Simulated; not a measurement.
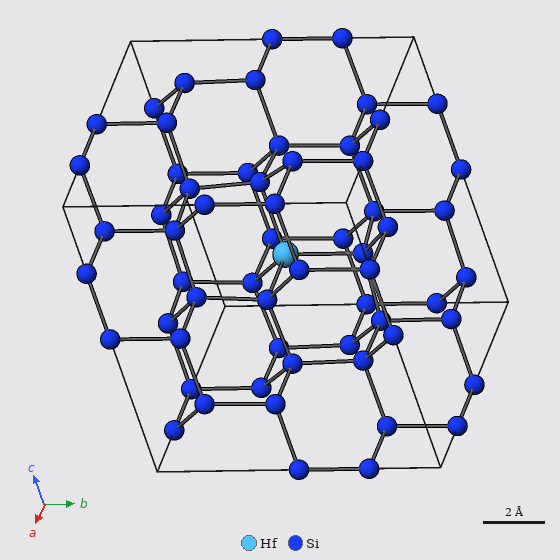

We look at a ball-and-stick model of the crystal from a general direction. Atoms at the boundary of the supercell (the box) are drawn once for each face, edge or corner they touch. The host is Si, in a cell of 32 sites, and the cell is neutral.

Spot the defect.

Hafnium on a silicon site (a substitutional impurity). It is bonded to four Si in a tetrahedral arrangement at about 2.6 Å.

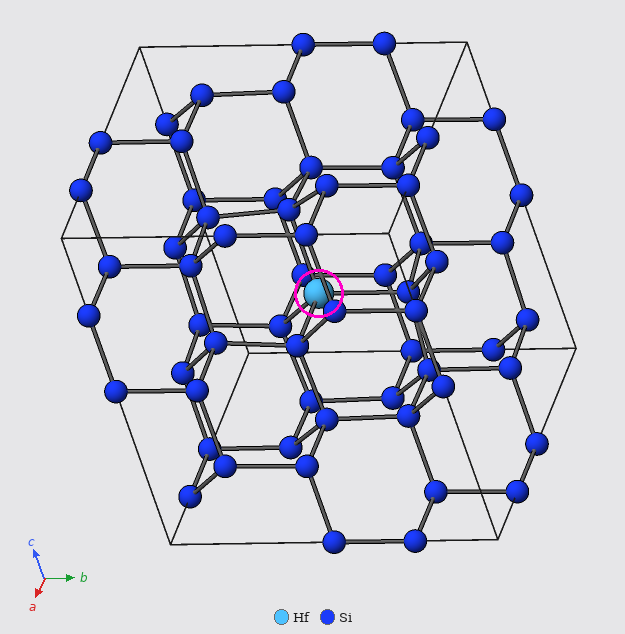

The same cell with a ring at the defect's site.

The atoms were relaxed in the host's cell with DFT PBEsol, scalar-relativistic, plane waves, PAW.

Time and hardware: the PBEsol relaxation behind this (32 atoms in its input) took 13 s (wall time) on 8 threads of Arm Neoverse V2, with a peak memory of 1.1 GiB. The machine was shared, and the program was a development build.
